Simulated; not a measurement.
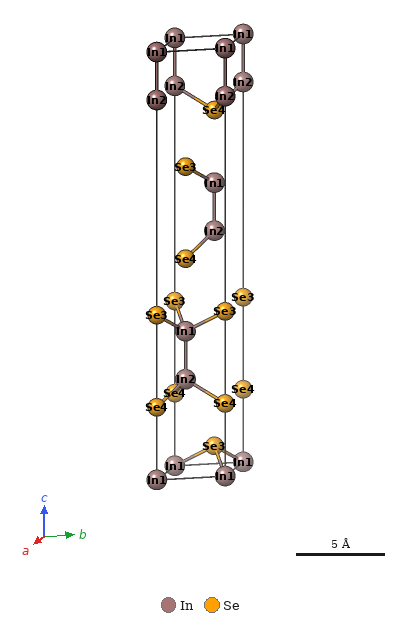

The structure as given in the input (ball-and-stick view of the cell 3 times as large as that of the calculation, set on its symmetry axes, seen slightly off an axis; atoms are numbered from 1 in the order of the input). Near neighbours in the crystal (not all of them lie inside the picture): In has 1 In at 2.79 Å and 3 Se at 2.66 Å; Se has 3 In at 2.66 Å.

**InSe: a changed input and its effect**

System: InSe (R3m, 4 atoms in the cell).
Method of run A: DFT PBE+D3(BJ), scalar-relativistic, plane waves, PAW, no spin polarisation.

The structure derives from an entry of the Crystallography Open Database. Text and figures count atoms from 1; the logs count them from 0 in places.

Input, run A:
```yaml
crystal:
  lattice:
    - [2.0184887246, 1.1653750085, 8.302717272]
    - [-2.0184887246, 1.1653750085, 8.302717272]
    - [0.0, -2.330750017, 8.302717272]
  atoms:
    - { symbol: In, position: [-0.0003856653, -0.0003856653, -0.0003856653] }
    - { symbol: In, position: [0.1117587351, 0.1117587351, 0.1117587351] }
    - { symbol: Se, position: [0.6147242529, 0.6147242529, 0.6147242529] }
    - { symbol: Se, position: [0.8299026773, 0.8299026773, 0.8299026773] }
basis:
  ecutwfc: 420
kpoints:
  mp_grid: { grid: [12, 12, 12] }
  band_path:
    path:
      - [0.0, 0.0, 0.0]
      - [-0.5, -0.5, -0.5]
      - [-0.5, -0.1798007462, -0.8201992538]
      - [-0.1798007462, 0.1798007462, -0.5]
      - [0.0, 0.0, -0.5]
      - [0.0, 0.3399003731, -0.3399003731]
      - [-0.3399003731, 0.0, -0.6600996269]
      - [-0.5, 0.0, -0.5]
    npoints: 1
hamiltonian:
  xc: pbe
  dispersion: d3bj
scf:
  occupations: { method: gaussian, width: 0.02 }
  n_extra_bands: 5
output:
  forces: true
  stress: true
  eigenvalues: true
  write_density: true
  write_potential: true
  elf: true
  volumetric_format: npy
```

Command:
```bash
dft run input.yaml --threads 2 --pin off --max-ram 5120MiB --backend cpu --events-out ev --progress --plain --runs-dir out
```

Hardware: 2 threads of Intel Xeon @ 2.50GHz (Skylake/Cascade Lake), 189 GiB of memory available, shared host.

Output, shortened to warnings, some set-up lines, iterations and results (run A):
```
Basis set: ecut = 420 eV, 2295 PW (Γ), FFT grids on a1−a2, a2, −a2+a3, exchange–correlation on 54×120×54 points (8 copies of the dense FFT grid, shifted against one another)
Symmetry: 6 space group operations
k-points: 189 of 1728 (time reversal used)
Initial density: superposition of atomic densities (neutral atoms: chi_scale 0, normalization atom), corrected by the library's trained network
[...]
SCF iter   1: F=—  HF=-22137.087025 eV  |F-HF|=—  |Δ(HF+E_count)|=         —  Δρ=1.65e-3  dr2=8.11e-3  ethr=1.77e-3  ⟨swp⟩=7.1  Hψ=26544  notcnv=0
SCF iter   2: F=—  HF=-22137.083250 eV  |F-HF|=—  |Δ(HF+E_count)|=   3.77e-3  Δρ=7.81e-4  dr2=6.07e-4  ethr=1.40e-5  ⟨swp⟩=2.1  Hψ=12260  notcnv=0  defer=189
SCF iter   3: F=—  HF=-22137.083295 eV  |F-HF|=—  |Δ(HF+E_count)|=   4.53e-5  Δρ=3.76e-4  dr2=1.61e-4  ethr=1.05e-6  ⟨swp⟩=2.3  Hψ=10594  notcnv=0  defer=189
SCF iter   4: F=—  HF=-22137.083394 eV  |F-HF|=—  |Δ(HF+E_count)|=   9.91e-5  Δρ=9.08e-5  dr2=1.10e-5  ethr=2.77e-7  ⟨swp⟩=2.7  Hψ=9378  notcnv=0  defer=189
SCF iter   5: F=—  HF=-22137.083398 eV  |F-HF|=—  |Δ(HF+E_count)|=   4.15e-6  Δρ=2.37e-5  dr2=1.28e-6  ethr=1.90e-8  ⟨swp⟩=2.0  Hψ=11718  notcnv=0  defer=189
SCF iter   6: F=—  HF=-22137.083399 eV  |F-HF|=—  |Δ(HF+E_count)|=   4.16e-7  Δρ=9.34e-6  dr2=1.40e-7  ethr=2.21e-9  ⟨swp⟩=2.0  Hψ=11718  notcnv=0  defer=189
SCF iter   7: F=-22137.083399 eV  HF=-22137.083399 eV  |F-HF|=7.30e-9  |Δ(HF+E_count)|=   2.07e-7  Δρ=2.11e-6  dr2=6.33e-9  ethr=1.72e-10  ⟨swp⟩=12.6  Hψ=43290  notcnv=0
SCF 1 converged in 7 iterations: F = -22137.083399 eV  dr2 = 6.33e-9
NSCF: frozen V_eff on 8 k-points
SCF converged after 7 iterations
Free energy (F): -22137.083399 eV
Harris-Foulkes:  -22137.083399 eV  (|F-HF|=7.30e-9)
Internal energy: -22137.083399 eV  (E = F + TS)
E sigma→0 (E₀):  -22137.083399 eV
Fermi energy:    7.458463 eV
--- Per-component energies (eV) ---
  E_band       = -912.666668
  E_kinetic    = 722.367110
  E_local      = -7874.537860  (includes V_loc(G=0)·N_el)
  E_nonlocal   = -457.052993
  E_hartree    = 3630.077210
  E_xc         = -638.642055
  E_vxc        = -394.388676  (∫ρ·V_xc dr)
  E_paw        = -12132.683649  (= ΣΔE_a)
  E_vpaw       = -169.207597  (= ΣTr[D̂ρ^β])
  E_aug_tail   = -0.001157  (compensation charges beyond the density's cutoff)
  E_ewald      = -5385.410956
  E_disp       = -1.199050  (pairwise vdW)
  E_smearing   = -0.000000  (= −TS)
  E_closure    = -0.000000  (closes the sum)
  Σ components = -22137.083399   (vs F -22137.083399, Δ=0.00e0)
--- Forces (eV/Å), atoms counted from 1 ---
  atom   1  In     0.00000000     0.00000000    -0.00027311
  atom   2  In     0.00000000     0.00000000     0.00027239
  atom   3  Se    -0.00000000    -0.00000000    -0.00019818
  atom   4  Se    -0.00000000    -0.00000000     0.00021040
  max |Σ_I F_I| component: 1.15e-5 eV/Å
--- Stress (GPa, compression-positive) ---
       -0.002043       0.000000       0.000000
        0.000000      -0.002043      -0.000000
        0.000000      -0.000000       0.000031
  P = ⅓ Tr σ = -0.0014 GPa (-0.014 kbar)
```

For run B the input was changed thus:
```diff
-  n_extra_bands: 5
+  n_extra_bands: 10
-  forces: true
-  stress: true
-  write_density: true
-  write_potential: true
-  elf: true
-  volumetric_format: npy
+magnetization:
+  noncollinear: true
+  spin_orbit: true
```

Predict how the results change.

Spin–orbit coupling is switched on. The total energies belong to different models, so their difference says nothing on which is more stable or more accurate. The SCF takes 10 iterations against 7. On the same kind of shared host run B took about 5.3 times as long. The two runs start from different initial densities, which also moves the count.

Output, shortened to warnings, some set-up lines, iterations and results (run B):
```
Basis set: ecut = 420 eV, 2295 PW (Γ), FFT grids on a1−a3, a2−a3, a3
Symmetry: 6 space group operations + 6 with time reversal
k-points: 189 of 1728 (time reversal used)
Initial density: superposition of atomic densities (chi_scale 0.1, normalization cell, long waves kept (reshape's long-wave potential 0.68 eV rms))
[...]
SCF iter   1: F=—  HF=-22143.884216 eV  |F-HF|=—  |Δ(HF+E_count)|=         —  Δρ=5.02e-2  dr2=1.49e1  dr2_m=0.00e0 (ungated)  ethr=3.10e-3  |M|=0.00e0 ∫|m|=0.00e0 μB  …
SCF iter   2: F=—  HF=-22141.679444 eV  |F-HF|=—  |Δ(HF+E_count)|=    2.20e0  Δρ=2.50e-2  dr2=1.84e0  dr2_m=0.00e0 (ungated)  ethr=3.10e-3  |M|=0.00e0 ∫|m|=0.00e0 μB  …
SCF iter   3: F=—  HF=-22141.308999 eV  |F-HF|=—  |Δ(HF+E_count)|=   3.70e-1  Δρ=1.30e-2  dr2=1.80e-1  dr2_m=0.00e0 (ungated)  ethr=3.10e-3  |M|=0.00e0 ∫|m|=0.00e0 μB  …
SCF iter   4: F=—  HF=-22141.258900 eV  |F-HF|=—  |Δ(HF+E_count)|=   5.01e-2  Δρ=2.59e-3  dr2=2.45e-2  dr2_m=0.00e0 (ungated)  ethr=3.11e-4  |M|=0.00e0 ∫|m|=0.00e0 μB  …
SCF iter   5: F=—  HF=-22141.256246 eV  |F-HF|=—  |Δ(HF+E_count)|=   2.65e-3  Δρ=9.32e-4  dr2=2.32e-3  dr2_m=0.00e0 (ungated)  ethr=4.23e-5  |M|=0.00e0 ∫|m|=0.00e0 μB  …
SCF iter   6: F=—  HF=-22141.257427 eV  |F-HF|=—  |Δ(HF+E_count)|=   1.18e-3  Δρ=4.07e-4  dr2=8.23e-4  dr2_m=0.00e0 (ungated)  ethr=4.00e-6  |M|=0.00e0 ∫|m|=0.00e0 μB  …
SCF iter   7: F=—  HF=-22141.257344 eV  |F-HF|=—  |Δ(HF+E_count)|=   8.35e-5  Δρ=1.42e-4  dr2=9.23e-5  dr2_m=0.00e0 (ungated)  ethr=1.42e-6  |M|=0.00e0 ∫|m|=0.00e0 μB  …
SCF iter   8: F=—  HF=-22141.257358 eV  |F-HF|=—  |Δ(HF+E_count)|=   1.48e-5  Δρ=4.19e-5  dr2=3.92e-6  dr2_m=0.00e0 (ungated)  ethr=1.59e-7  |M|=0.00e0 ∫|m|=0.00e0 μB  …
SCF iter   9: F=—  HF=-22141.257360 eV  |F-HF|=—  |Δ(HF+E_count)|=   1.42e-6  Δρ=7.95e-6  dr2=1.95e-7  dr2_m=0.00e0 (ungated)  ethr=6.76e-9  |M|=0.00e0 ∫|m|=0.00e0 μB  …
SCF iter  10: F=-22141.257360 eV  HF=-22141.257360 eV  |F-HF|=8.79e-9  |Δ(HF+E_count)|=   1.86e-7  Δρ=2.40e-6  dr2=1.46e-8  dr2_m=0.00e0 (ungated)  ethr=1.72e-10  |M|=0.00e0 …
SCF 1 converged in 10 iterations: F = -22141.257360 eV  dr2 = 1.46e-8
NSCF: frozen V_eff on 8 k-points
SCF converged after 10 iterations
Magnetization: |M| = 0.0000 μB,  M = (+0.0000, +0.0000, +0.0000) μB
Absolute magnetization: 0.0000 μB (∫|m|)
  site 0: m = (+0.0000, +0.0000, +0.0000) μB, |m| = 0.0000 μB  (R = 1.10 Å)
  site 1: m = (+0.0000, +0.0000, +0.0000) μB, |m| = 0.0000 μB  (R = 1.10 Å)
  site 2: m = (+0.0000, +0.0000, +0.0000) μB, |m| = 0.0000 μB  (R = 1.10 Å)
  site 3: m = (+0.0000, +0.0000, +0.0000) μB, |m| = 0.0000 μB  (R = 1.10 Å)
Free energy (F): -22141.257360 eV
Harris-Foulkes:  -22141.257360 eV  (|F-HF|=8.79e-9)
Internal energy: -22141.257360 eV  (E = F + TS)
E sigma→0 (E₀):  -22141.257360 eV
Fermi energy:    7.472692 eV
--- Per-component energies (eV) ---
  E_band       = -912.383501
  E_kinetic    = 722.637302
  E_local      = -7874.197284  (includes V_loc(G=0)·N_el)
  E_nonlocal   = -456.470239
  E_hartree    = 3629.967287
  E_xc         = -638.826631
  E_vxc        = -394.504634  (∫ρ·V_xc dr)
  E_paw        = -12137.756632  (= ΣΔE_a)
  E_vpaw       = -169.784177  (= ΣTr[D̂ρ^β])
  E_aug_tail   = -0.001157  (compensation charges beyond the density's cutoff)
  E_ewald      = -5385.410956
  E_disp       = -1.199050  (pairwise vdW)
  E_smearing   = -0.000000  (= −TS)
  E_closure    = -0.000000  (closes the sum)
  Σ components = -22141.257360   (vs F -22141.257360, Δ=0.00e0)
```

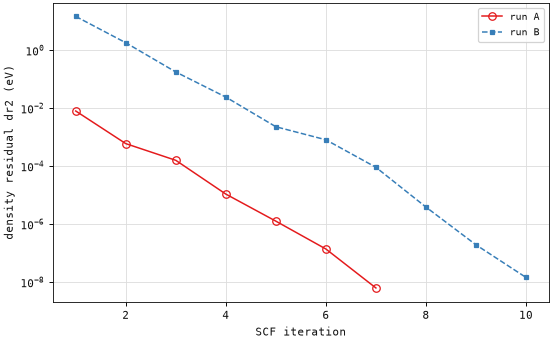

Convergence of the two runs: density residual dr2 against the SCF iteration. Run A takes 7 iterations in all, and run B takes 10.

The two runs side by side:

| quantity | run A | run B |
| --- | --- | --- |
| outcome | converged | converged |
| free energy per atom (eV) | −5534.2708 | −5535.3143 |
| gap on the mesh (eV) | 0.30 | 0.28 |
| pressure (GPa) | 0.00 | – |
| largest force (eV/Å) | 0.000 | – |
| SCF iterations | 7 | 10 |
| irreducible k-points | 189 | 189 |
| plane waves at Γ | 2295 | 2295 |
| net moment of the cell (μB) | – | 0.00 |
| absolute moment of the cell (μB) | – | 0.00 |
| wall time (shared host) | 77 s | 6.9 min |
